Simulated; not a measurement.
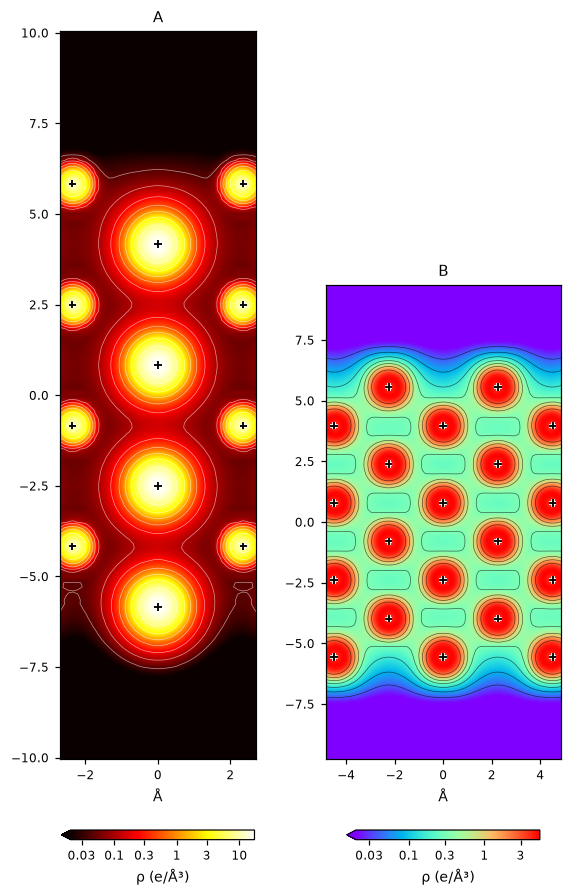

The valence pseudo-density of 2 systems, each on a plane through atoms (crosses mark nuclei in the plane).

These are results of an electronic-structure code, DFT PBE, scalar-relativistic, plane waves, PAW, not measurements.

System 1: LiHg (slab), the (11̄0) plane of the calculation cell, a cut from vacuum to vacuum. 

System 2: W (slab), the (110) plane of the calculation cell, a cut from vacuum to vacuum. Changed on purpose from its base cell (repeats removed: -1); not relaxed (largest force 1.8 eV/Å).

```yaml
crystal:
  lattice:
    - [3.18355, 0.00000, 0.00000]
    - [0.00000, 3.18355, 0.00000]
    - [0.00000, 0.00000, 26.14242]
  atoms:
    - { symbol: W, position: [0.50000, 0.50000, 0.28689] }
    - { symbol: W, position: [0.00000, 0.00000, 0.34778] }
    - { symbol: W, position: [0.50000, 0.50000, 0.40867] }
    - { symbol: W, position: [0.00000, 0.00000, 0.46956] }
    - { symbol: W, position: [0.50000, 0.50000, 0.53044] }
    - { symbol: W, position: [0.00000, 0.00000, 0.59133] }
    - { symbol: W, position: [0.50000, 0.50000, 0.65222] }
    - { symbol: W, position: [0.00000, 0.00000, 0.71311] }
```

Match each panel to its system.

Panel A is system 1, LiHg: the plane holds Hg and Li. Li–Hg (2.89 Å): ρ is about 0.16 e/Å³ halfway. Panel B is system 2, W: the plane holds W. W–W (2.76 Å): ρ is about 0.41 e/Å³ halfway.

Time and hardware: of two timed runs behind this (PBE single point; inputs of 8 atoms), the shorter took 20 s of wall time and the longer 28 s, on 2 threads of Arm Neoverse V1. Launch command: `dft run input.yaml --threads 2 --pin off --max-ram 5632MiB --backend cpu --events-out ev --progress --plain --runs-dir out`. The hosts were shared with other jobs. The program was a development build.
